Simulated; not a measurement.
```
Cu Pd
1.0
     2.97258    0.00000    0.00000
     0.00000    2.97258    0.00000
     0.00000    0.00000   14.59612
Cu Pd
6 4
Cartesian
  1.4863 1.4863 1.2983
  1.4863 1.4863 4.3113
  1.4863 1.4863 7.2981
  1.4863 1.4863 10.2849
  1.4863 1.4863 13.2978
  0.0000 0.0000 0.0000
  0.0000 0.0000 2.7915
  0.0000 0.0000 5.7983
  0.0000 0.0000 8.7978
  0.0000 0.0000 11.8046
```

Space group P4/mmm; the calculation finds a residual pressure of about −9 GPa at this fixed cell. The cell comes from a database of computed structures, not from a measurement.

Theory: DFT LDA, scalar-relativistic, plane waves, PAW.

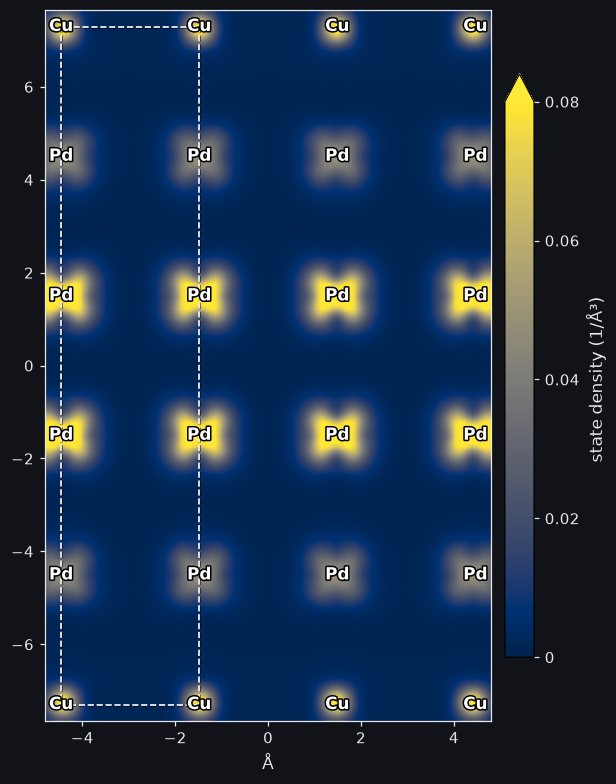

Cu₃Pd₂. Density of the Kohn–Sham states from −0.25 to +0.25 eV about the Fermi level (the states at the Fermi level), scaled to one electron a cell: a map on the (100) plane of the conventional cell.

Core electrons are frozen (PAW), so the fields are smoothed inside the atomic spheres.

### Which atoms and orbitals make up these states?

Löwdin projections on the PAW files' atomic orbitals give Pd 4d (45 %), Cu 3d (35 %) and Cu 4s (15 %).
In space (atomic cells sized by Bader volumes) the density divides as Pd about 50 % and Cu about 50 %.
Little of the density lies between the atoms' surroundings.

Of two timed runs behind this (inputs of 10 atoms), the shorter needed 2 min of wall time and the longer 2.6 min, on 2 threads of Arm Neoverse N1. Launch command: `dft run input.yaml --threads 2 --pin off --max-ram 4096MiB --backend cpu --events-out ev --progress --plain --runs-dir out`. The hosts were shared, so the times are rough. The program was a development build.
